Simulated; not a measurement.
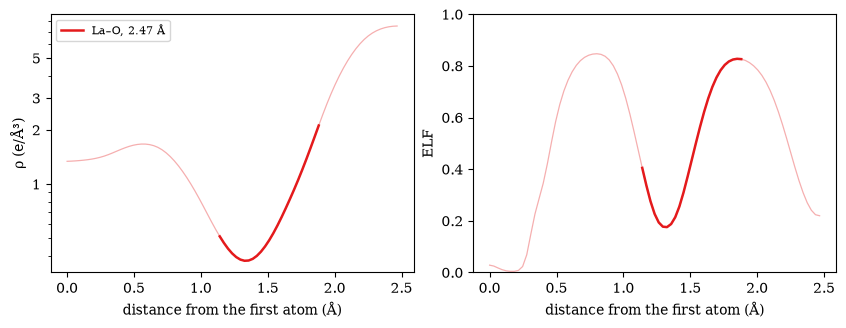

Figure. La$_{2}$O$_{3}$. Valence electron density and electron localisation function along straight lines between neighbouring atoms. Thin, pale parts lie inside the atomic spheres.

Space group P-3m1; a structure from a database of computed crystals, not necessarily the ambient phase; started from the database structure prototype, which need not be the ambient phase; changed on purpose from its base cell (hydrostatic strain +5.4%); computed pressure about −14 GPa in this cell.

These are results of an electronic-structure code, DFT, r2SCAN, plane waves, PAW, not measurements.

The density is the valence pseudo-density of a PAW calculation; it isn't the true density close to the nuclei.

Q: What kind of bonding do the profiles show?

A: La–O (2.47 Å): the density is about 0.41 e/Å³ at the midpoint; the ELF is about 0.25 at the midpoint: an ionic contact with no shared pair.

Run time: the r2SCAN single point behind this (5 atoms in its input) took 20 s (wall time) on 4 threads of AMD EPYC (Zen 3), with a peak memory of 0.73 GiB. The host was shared, so the time is rough. The program was a development build.
